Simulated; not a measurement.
## Run report: TiAl, geometry relaxation

System: TiAl (P-6m2, 2 atoms in the cell).
Method: DFT PBE, scalar-relativistic, plane waves, PAW, no spin polarisation.

The structure derives from a Materials Project entry. Figures and captions count atoms from 1; the log counts them from 0 in places.

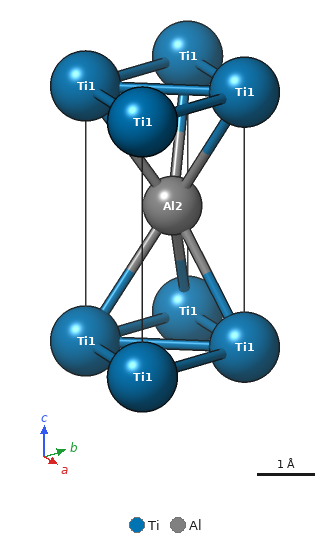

Figure 1. The starting structure (ball-and-stick view of the cell of the calculation, seen slightly off an axis; atoms are numbered from 1 in the order of the input).

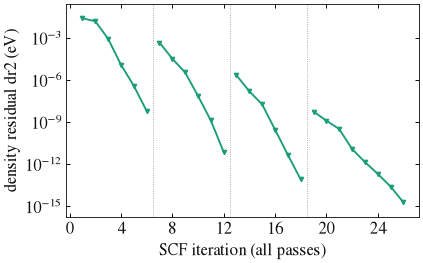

Figure 2. Convergence of the self-consistent field: density residual dr2 against the SCF iteration. The dotted lines part the SCF passes of the relaxation: geometry steps, rejected trials and re-solves on a re-selected basis. The passes take 6, 6, 6 and 8 iterations.

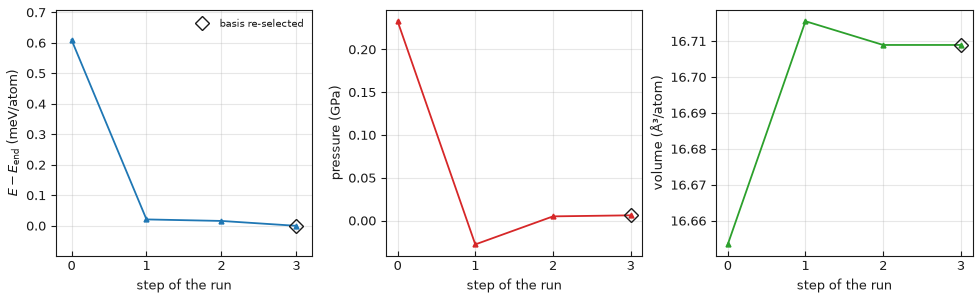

Figure 3. Progress of the relaxation, step by step (the first geometry is step 0 here and step 1 in the log).

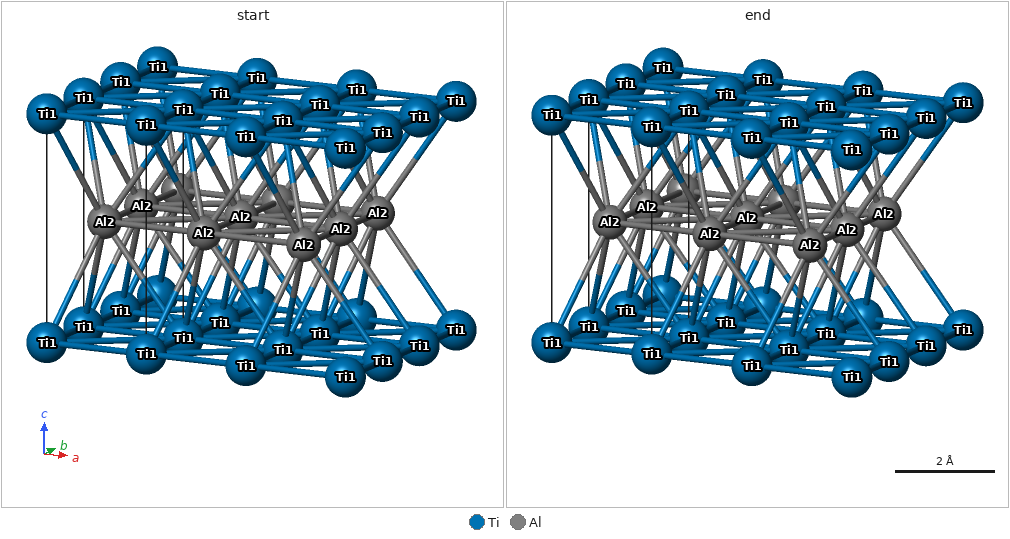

Figure 4. Before (left) and after (right) the relaxation, at one scale (ball-and-stick view of the cell of the calculation, repeated 3 × 3 × 1, seen slightly off an axis). Over 2 geometry steps the energy falls by 0.6 meV per atom. All forces vanish by symmetry, so only the cell relaxes. The pressure goes from 0.23 to 0.01 GPa. The atoms keep their places relative to the cell (all moves are under 0.005 Å). The volume changes by +0.3 %, with a = b 2.867 → 2.881 Å (+0.5 %), c 4.678 → 4.649 Å (−0.6 %). Among the contacts that change: Al2–Al2 2.867 → 2.881 Å, Ti1–Ti1 2.867 → 2.881 Å, Ti1–Al2 2.866 → 2.858 Å. The space group stays P-6m2 (No. 187). A last SCF at the same geometry on a re-selected plane-wave basis shifts the energy by next to nothing (0.0 meV per atom). (Atoms are counted from 1 in the order of the input.)

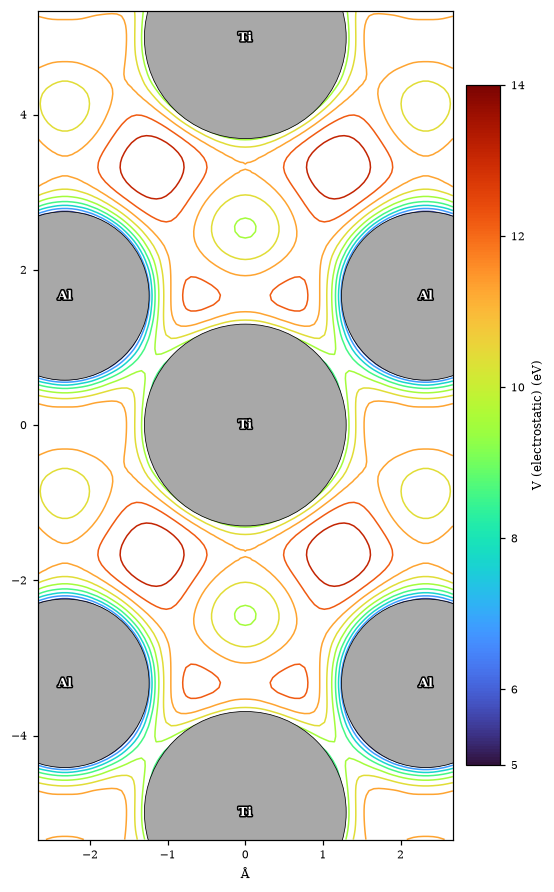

Figure 5. Electrostatic potential energy of an electron on the (110) plane of the conventional cell. Grey discs, where drawn, cover atomic cores. The plane passes through Ti and Al nuclei. Outside the cores the potential energy rises away from the atoms and is highest about 2.0 Å from the nearest atoms; outside the discs it spans about 8 eV, and its zero is arbitrary. In a PAW calculation such maps are meaningful between the atoms, not at the nuclei.

The input that produced these results follows, with the program's output.

Input
```yaml
crystal:
  lattice:
    - [2.8672622327, 0.0, 0.0]
    - [-1.4336311163, 2.4831219328, 0.0]
    - [0.0, 0.0, 4.678083]
  atoms:
    - { symbol: Ti, position: [0.0, 0.0, 0.0] }
    - { symbol: Al, position: [0.33333333, 0.66666667, 0.5] }
basis:
  ecutwfc: 420
kpoints:
  mp_grid: { grid: [18, 18, 10] }
hamiltonian:
  xc: pbe
scf:
  occupations: { method: gaussian, width: 0.1 }
output:
  forces: true
  stress: true
  eigenvalues: true
  write_density: true
  write_potential: true
  elf: true
  volumetric_format: npy
relax:
  adjacent_minimum: "off"
  f_tol: 0.005
  max_steps: 80
  cell: { stress_tol: 0.05 }
```

Command:
```bash
dft run input.yaml --threads 1 --pin off --max-ram 2560MiB --backend cpu --events-out ev --progress --plain --runs-dir out
```

The program's output
```
Engine: dft, aarch64-unknown-linux-gnu
Pseudopotentials: kind: paw
Pseudopotential: Ti, paw, valence charge 12, recommended cutoff 420 eV (normal), Ti.paw
Pseudopotential: Al, paw, valence charge 3, recommended cutoff 420 eV (normal), Al.paw
Functional definition: PBE
  parameter kappa = 0.804
  parameter beta = 0.06672455060314922
  exchange = pbe_x(kappa = kappa, mu = beta*pi^2/3)
  correlation = pbe_c(beta = beta)
Crystal: 2 atoms, lattice volume = 33.307 Å³
Basis set: ecut = 420 eV, 663 PW (Γ), exchange–correlation on 40×40×64 points (8 copies of the dense FFT grid, shifted against one another)
Bands: 12, of which v1, the nominal top of the filled ones, is band 8 counted from 1 (7 counted from 0)
Symmetry: 12 space group operations
Space group: P-6m2 (ITA 187), of the structure as read, at distance tolerance 3.2e-5 Å
k-points: 222 of 3240 (time reversal used)
Non-local potential: Ti, projectors of the file, l = 0: 3, l = 1: 2, l = 2: 3, l = 3: 1
Non-local potential: Al, projectors of the file, l = 0: 2, l = 1: 2, l = 2: 1
PAW form: soft (Blöchl's): semilocal exchange-correlation on the pseudo side does not see the compensation charge
PAW one-centre angular grid: Ti, 590 points (default); XC on 64 Gauss nodes
PAW one-centre angular grid: Al, 110 points (default); XC on 64 Gauss nodes
Initial density: superposition of atomic densities (neutral atoms: chi_scale 0, normalization atom), corrected by the library's trained network
Initial wavefunctions: pseudopotential atomic-orbital guess
Functional: x = pbe(κ = 0.804, μ = 0.2195149727645171), c = pbe(β = 0.06672455060314922)
SCF iter   1: F=—  HF=-3037.681708 eV  |F-HF|=—  |Δ(HF+E_count)|=         —  Δρ=6.02e-3  dr2=2.38e-2  ethr=1.77e-3  ⟨swp⟩=5.0  Hψ=13648  notcnv=0
preconditioner: auto → none  [metal: Δε(μ)=0.004 eV  Ē_g=5.126 eV  σ=0.100 eV  W_gap=0.02  n_scr=2 (ndim 8)  ℏωp=17.0 eV  f_vac=0.000  D(μ)=2.51/eV (n_scr^D=34)  sad-step TF]
SCF iter   2: F=—  HF=-3037.679825 eV  |F-HF|=—  |Δ(HF+E_count)|=   1.88e-3  Δρ=4.40e-3  dr2=1.49e-2  ethr=1.59e-4  ⟨swp⟩=1.0  Hψ=4440  notcnv=0
SCF iter   3: F=—  HF=-3037.677571 eV  |F-HF|=—  |Δ(HF+E_count)|=   2.25e-3  Δρ=1.09e-3  dr2=8.39e-4  ethr=9.94e-5  ⟨swp⟩=2.0  Hψ=3034  notcnv=0
SCF iter   4: F=—  HF=-3037.677373 eV  |F-HF|=—  |Δ(HF+E_count)|=   1.98e-4  Δρ=2.37e-4  dr2=1.19e-5  ethr=5.59e-6  ⟨swp⟩=2.3  Hψ=3370  notcnv=0
SCF iter   5: F=—  HF=-3037.677369 eV  |F-HF|=—  |Δ(HF+E_count)|=   3.88e-6  Δρ=5.14e-5  dr2=3.72e-7  ethr=7.90e-8  ⟨swp⟩=2.8  Hψ=4237  notcnv=0
SCF iter   6: F=-3037.677369 eV  HF=-3037.677369 eV  |F-HF|=5.82e-9  |Δ(HF+E_count)|=   3.90e-7  Δρ=7.04e-6  dr2=6.02e-9  ethr=6.67e-10  ⟨swp⟩=8.0  Hψ=14891  notcnv=0
SCF 1 converged in 6 iterations: F = -3037.677369 eV  dr2 = 6.02e-9
  greatest PAW one-centre occupation: 0.999 electrons in one spin orbital (limit 2), on the Ti atom at site 0 (counted from 0), in its partial waves of l = 0
relax step   1: F+E_penalty+E_count = -3037.67736936 eV  Δ(F+E_penalty+E_count) = +0.000e0 eV  max|allowed force component| = 4.279e-17 eV/Å  Δτ_max = 0.0000 Å  P = +0.233 GPa  Ω = 33.307 Å³  (6 SCF iters, dr2 threshold 1.00e-7 eV, accepted)
Crystal: 2 atoms, lattice volume = 33.431 Å³
Initial density: handed on by an earlier stage of this run
Initial wavefunctions: those handed on with the density
iter 1 solved again at ethr=3.05e-6 eV; its pass at ethr=3.10e-3 eV (dr2=4.57e-4 eV) is discarded
SCF iter   1: F=—  HF=-3037.678625 eV  |F-HF|=—  |Δ(HF+E_count)|=         —  Δρ=9.12e-4  dr2=4.47e-4  ethr=3.05e-6  ⟨swp⟩=2.0  Hψ=16937  notcnv=0
preconditioner: auto → none  [metal: Δε(μ)=0.013 eV  Ē_g=5.069 eV  σ=0.100 eV  W_gap=0.07  n_scr=2 (ndim 8)  ℏωp=17.0 eV  f_vac=0.000  D(μ)=2.61/eV (n_scr^D=34)]
SCF iter   2: F=—  HF=-3037.678552 eV  |F-HF|=—  |Δ(HF+E_count)|=   7.33e-5  Δρ=3.58e-4  dr2=3.20e-5  ethr=2.98e-6  ⟨swp⟩=1.3  Hψ=2804  notcnv=0
SCF iter   3: F=—  HF=-3037.678547 eV  |F-HF|=—  |Δ(HF+E_count)|=   4.67e-6  Δρ=1.01e-4  dr2=3.30e-6  ethr=2.14e-7  ⟨swp⟩=2.3  Hψ=3427  notcnv=0
iter 4 did not close the SCF: its close was put off for the readings that it lacked (scf_convergence_deferred on its scf_iter line)
SCF iter   4: F=-3037.678547 eV  HF=-3037.678547 eV  |F-HF|=3.34e-8  |Δ(HF+E_count)|=   3.27e-9  Δρ=2.24e-5  dr2=7.12e-8  ethr=2.20e-8  ⟨swp⟩=2.1  Hψ=3152  notcnv=0
iter 5 did not close the SCF: its close was put off for the readings that it lacked (scf_convergence_deferred on its scf_iter line)
SCF iter   5: F=-3037.678547 eV  HF=-3037.678547 eV  |F-HF|=3.82e-10  |Δ(HF+E_count)|=   4.22e-8  Δρ=2.61e-6  dr2=1.25e-9  ethr=4.75e-10  ⟨swp⟩=2.2  Hψ=3510  notcnv=0
SCF iter   6: F=-3037.678547 eV  HF=-3037.678547 eV  |F-HF|=1.82e-12  |Δ(HF+E_count)|=  5.57e-10  Δρ=1.73e-7  dr2=7.20e-12  ethr=8.36e-12  ⟨swp⟩=3.6  Hψ=11361  notcnv=0
SCF 2 converged in 6 iterations: F = -3037.678547 eV  dr2 = 7.20e-12
relax step   2: F+E_penalty+E_count = -3037.67854698 eV  Δ(F+E_penalty+E_count) = -1.178e-3 eV  max|allowed force component| = 1.475e-17 eV/Å  Δτ_max = 0.0000 Å  P = -0.028 GPa  Ω = 33.431 Å³  energy of the carried Pulay correction = -3.274e-5 eV  (6 SCF iters, dr2 threshold 2.00e-7 eV, accepted)
Crystal: 2 atoms, lattice volume = 33.418 Å³
iter 1 solved again at ethr=1.18e-8 eV; its pass at ethr=3.10e-3 eV (dr2=1.78e-6 eV) is discarded
SCF iter   1: F=—  HF=-3037.678560 eV  |F-HF|=—  |Δ(HF+E_count)|=         —  Δρ=5.87e-5  dr2=2.06e-6  ethr=1.18e-8  ⟨swp⟩=2.0  Hψ=16367  notcnv=0
preconditioner: auto → none  [metal: Δε(μ)=0.015 eV  Ē_g=5.067 eV  σ=0.100 eV  W_gap=0.09  n_scr=2 (ndim 8)  ℏωp=17.0 eV  f_vac=0.000  D(μ)=2.61/eV (n_scr^D=34)]
SCF iter   2: F=—  HF=-3037.678557 eV  |F-HF|=—  |Δ(HF+E_count)|=   2.75e-6  Δρ=2.46e-5  dr2=1.52e-7  ethr=1.18e-8  ⟨swp⟩=2.2  Hψ=3226  notcnv=0
SCF iter   3: F=—  HF=-3037.678557 eV  |F-HF|=—  |Δ(HF+E_count)|=   1.86e-8  Δρ=7.24e-6  dr2=1.73e-8  ethr=1.01e-9  ⟨swp⟩=2.4  Hψ=3617  notcnv=0
iter 4 did not close the SCF: its close was put off for the readings that it lacked (scf_convergence_deferred on its scf_iter line)
SCF iter   4: F=-3037.678557 eV  HF=-3037.678557 eV  |F-HF|=1.05e-10  |Δ(HF+E_count)|=  3.37e-10  Δρ=1.35e-6  dr2=2.82e-10  ethr=1.15e-10  ⟨swp⟩=2.0  Hψ=3110  notcnv=0
iter 5 did not close the SCF: its close was put off for the readings that it lacked (scf_convergence_deferred on its scf_iter line)
SCF iter   5: F=-3037.678557 eV  HF=-3037.678557 eV  |F-HF|=3.64e-12  |Δ(HF+E_count)|=  1.45e-10  Δρ=1.81e-7  dr2=4.44e-12  ethr=1.88e-12  ⟨swp⟩=2.2  Hψ=3512  notcnv=0
SCF iter   6: F=-3037.678557 eV  HF=-3037.678557 eV  |F-HF|=4.55e-13  |Δ(HF+E_count)|=  3.64e-12  Δρ=1.99e-8  dr2=7.81e-14  ethr=1.00e-12  ⟨swp⟩=3.0  Hψ=9527  notcnv=0
SCF 3 converged in 6 iterations: F = -3037.678557 eV  dr2 = 7.81e-14
relax step   3: F+E_penalty+E_count = -3037.67855713 eV  Δ(F+E_penalty+E_count) = -1.015e-5 eV  max|allowed force component| = 3.180e-17 eV/Å  Δτ_max = 0.0000 Å  P = +0.005 GPa  Ω = 33.418 Å³  energy of the carried Pulay correction = -2.928e-5 eV  (6 SCF iters, accepted)
Initial wavefunctions: pseudopotential atomic-orbital guess (no wavefunctions were taken with the density)
iter 1 solved again at ethr=8.51e-9 eV; its pass at ethr=3.10e-3 eV (dr2=1.28e-6 eV) is discarded
SCF iter   1: F=—  HF=-3037.678592 eV  |F-HF|=—  |Δ(HF+E_count)|=         —  Δρ=9.02e-6  dr2=5.42e-9  ethr=8.51e-9  ⟨swp⟩=2.9  Hψ=21116  notcnv=0
SCF iter   2: F=—  HF=-3037.678589 eV  |F-HF|=—  |Δ(HF+E_count)|=   2.54e-6  Δρ=4.23e-6  dr2=1.21e-9  ethr=3.61e-11  ⟨swp⟩=2.2  Hψ=4452  notcnv=0
SCF iter   3: F=—  HF=-3037.678589 eV  |F-HF|=—  |Δ(HF+E_count)|=   2.52e-9  Δρ=2.28e-6  dr2=3.08e-10  ethr=8.05e-12  ⟨swp⟩=1.2  Hψ=2859  notcnv=0
iter 4 did not close the SCF: its close was put off for the readings that it lacked (scf_convergence_deferred on its scf_iter line)
SCF iter   4: F=-3037.678589 eV  HF=-3037.678589 eV  |F-HF|=2.27e-12  |Δ(HF+E_count)|=   1.20e-9  Δρ=1.88e-7  dr2=1.16e-11  ethr=2.05e-12  ⟨swp⟩=2.0  Hψ=3447  notcnv=0
iter 5 did not close the SCF: its close was put off for the readings that it lacked (scf_convergence_deferred on its scf_iter line)
SCF iter   5: F=-3037.678589 eV  HF=-3037.678589 eV  |F-HF|=1.36e-12  |Δ(HF+E_count)|=  3.64e-12  Δρ=6.12e-8  dr2=1.37e-12  ethr=1.00e-12  ⟨swp⟩=1.0  Hψ=2664  notcnv=0
iter 6 did not close the SCF: its close was put off for the readings that it lacked (scf_convergence_deferred on its scf_iter line)
SCF iter   6: F=-3037.678589 eV  HF=-3037.678589 eV  |F-HF|=9.09e-13  |Δ(HF+E_count)|=  4.55e-13  Δρ=2.63e-8  dr2=1.97e-13  ethr=1.00e-12  ⟨swp⟩=1.0  Hψ=2664  notcnv=0
iter 7 did not close the SCF: its close was put off for the readings that it lacked (scf_convergence_deferred on its scf_iter line)
SCF iter   7: F=-3037.678589 eV  HF=-3037.678589 eV  |F-HF|=0.00e0  |Δ(HF+E_count)|=    0.00e0  Δρ=9.81e-9  dr2=2.45e-14  ethr=1.00e-12  ⟨swp⟩=1.0  Hψ=2664  notcnv=0
SCF iter   8: F=-3037.678589 eV  HF=-3037.678589 eV  |F-HF|=4.55e-13  |Δ(HF+E_count)|=  4.55e-13  Δρ=2.66e-9  dr2=1.81e-15  ethr=1.00e-12  ⟨swp⟩=2.0  Hψ=7848  notcnv=0
SCF 4 converged in 8 iterations: F = -3037.678589 eV  dr2 = 1.81e-15
relax step   4: F+E_penalty+E_count = -3037.67858918 eV  Δ(F+E_penalty+E_count) = -3.205e-5 eV  max|allowed force component| = 2.423e-17 eV/Å  Δτ_max = 0.0000 Å  P = +0.006 GPa  Ω = 33.418 Å³  stress off target by 6.35e-3 GPa  SCF on the basis re-selected at this cell (its energy is not comparable with the rows above)  (8 SCF iters)
basis re-selected at this cell: Δ(F+E_penalty+E_count) = -3.205e-5 eV, ΔP = +0.001 GPa vs the last step (what re-selecting the basis moved, of the pressure what is left beyond the Pulay correction that the steps carried, after the strain that the cell walked since its last selection, with what the two solves' SCF thresholds leave and, on support functions, any second-order correction that the steps lacked; it is no measure of the basis error at this ecutwfc). This SCF's stress stands 6.35e-3 GPa from its target on what of the cell is left free (relax.cell.stress_tol is 5.00e-2 GPa) and its largest allowed force component is 2.42e-17 eV/Å (relax.f_tol is 5.00e-3 eV/Å): within both
SCF converged after 8 iterations
Free energy (F): -3037.678589 eV
Harris-Foulkes:  -3037.678589 eV  (|F-HF|=4.55e-13)
Internal energy: -3037.665552 eV  (E = F + TS)
E sigma→0 (E₀):  -3037.672071 eV
Entropy (-TS):   -0.013037 eV (-6.519 meV/atom)
Fermi energy:    10.400161 eV
--- Per-component energies (eV) ---
  E_band       = -170.548253
  E_kinetic    = 295.231234
  E_local      = -1152.325686  (includes V_loc(G=0)·N_el)
  E_nonlocal   = 18.548834
  E_hartree    = 496.849771
  E_xc         = -137.366430
  E_vxc        = -151.109146  (∫ρ·V_xc dr)
  E_paw        = -1515.056567  (= ΣΔE_a)
  E_vpaw       = -174.593148  (= ΣTr[D̂ρ^β])
  E_aug_tail   = 0.000116  (compensation charges beyond the density's cutoff)
  E_ewald      = -1043.546825
  E_smearing   = -0.013037  (= −TS)
  E_closure    = 0.000000  (closes the sum)
  Σ components = -3037.678589   (vs F -3037.678589, Δ=0.00e0)
--- Forces (eV/Å), atoms counted from 1 ---
  atom   1  Ti     0.00000000    -0.00000000     0.00000000
  atom   2  Al     0.00000000     0.00000000     0.00000000
  max |Σ_I F_I| component: 5.09e-17 eV/Å
--- Stress (GPa, compression-positive) ---
        0.006151       0.000000       0.000000
        0.000000       0.006151      -0.000000
        0.000000      -0.000000       0.006354
  P = ⅓ Tr σ = 0.0062 GPa (0.062 kbar)
--- Band table (eV; the first three rows and the last of 222) ---
  k-point 0: bands = ["-46.1000", "-22.4291", "-22.0265", "-22.0265", "1.5198", "8.1612", "8.6594", "11.6718", "11.6718", "13.1346", "13.1346", "14.4176"]
  k-point 1: bands = ["-46.1000", "-22.4295", "-22.0265", "-22.0265", "1.5833", "7.5815", "9.1036", "11.6731", "11.6731", "13.1268", "13.1268", "14.6336"]
  k-point 2: bands = ["-46.0999", "-22.4307", "-22.0265", "-22.0265", "1.7651", "6.7692", "9.5500", "11.6766", "11.6766", "13.1064", "13.1064", "15.2331"]
  k-point 221: bands = ["-45.9985", "-22.4116", "-22.4084", "-22.3303", "8.4170", "8.4224", "9.7319", "9.7533", "10.4072", "11.6539", "13.7342", "14.8493"]
--- Relaxed structure (3 steps of the walk, 3 accepted, 1 SCFs on fresh bases) ---
  F+E_penalty+E_count = -3037.67858918 eV   max|allowed force component| = 2.423e-17 eV/Å   (the final SCF, on the basis selected at the relaxed cell)
  cell:  # Å, volume = 33.4178 Å³
    - [2.8811175985351274, -2.9006916137122104e-11, 7.80076436124298e-31]
    - [-1.440558799242443, 2.4951210316363395, -6.715854818151794e-20]
    - [-1.0734303405718674e-33, -1.2652349383208084e-19, 4.6486395376248755]
  atoms:
    - { symbol: Ti, position: [-1.850371700815422e-17, 1.8503717008154222e-17, -2.7274603468056117e-34] }
    - { symbol: Al, position: [0.3333333333333333, 0.6666666666666665, 0.5] }
```

Trajectory as extended XYZ (Å, eV, eV/Å), 4 frames, from step=1 to step=4
```
2
Lattice="2.8673 0.0000 0.0000 -1.4336 2.4831 0.0000 0.0000 0.0000 4.6781" Properties=species:S:1:pos:R:3:forces:R:3 step=1 energy=-3037.67737 pressure_GPa=0.23
Ti    0.0000    0.0000    0.0000    0.0000   0.0000   0.0000
Al    0.0000    1.6554    2.3390    0.0000   0.0000   0.0000
2
Lattice="2.8822 0.0000 0.0000 -1.4411 2.4961 0.0000 0.0000 0.0000 4.6469" Properties=species:S:1:pos:R:3:forces:R:3 step=2 energy=-3037.67855 pressure_GPa=-0.03
Ti    0.0000    0.0000    0.0000    0.0000   0.0000   0.0000
Al    0.0000    1.6641    2.3234    0.0000   0.0000   0.0000
2
Lattice="2.8811 0.0000 0.0000 -1.4406 2.4951 0.0000 0.0000 0.0000 4.6486" Properties=species:S:1:pos:R:3:forces:R:3 step=3 energy=-3037.67856 pressure_GPa=0.00
Ti    0.0000    0.0000    0.0000    0.0000   0.0000   0.0000
Al    0.0000    1.6634    2.3243    0.0000   0.0000   0.0000
2
Lattice="2.8811 0.0000 0.0000 -1.4406 2.4951 0.0000 0.0000 0.0000 4.6486" Properties=species:S:1:pos:R:3:forces:R:3 step=4 energy=-3037.67859 pressure_GPa=0.01
Ti    0.0000    0.0000    0.0000    0.0000   0.0000   0.0000
Al    0.0000    1.6634    2.3243    0.0000   0.0000   0.0000
```

Results in brief

| quantity | value |
| --- | --- |
| outcome | converged |
| space group (tolerance 0.01 Å) | P-6m2 (187) |
| electrons treated | 15 |
| free energy | −3037.6786 eV |
| Fermi energy | 10.400 eV |
| gap on the k-point mesh | none (metallic) |
| pressure | 0.01 GPa |
| final volume | 33.42 Å³ |
| largest force (length of the vector) at the end | under 0.001 eV/Å |
| final cell | a = 2.881 Å, b = 2.881 Å, c = 4.649 Å, α = 90.00°, β = 90.00°, γ = 120.00° |
| hardware | 1 thread of Arm Neoverse V2, 24 GiB of memory available, shared host |
| wall time | 32 s |
| peak memory | 0.41 GiB |
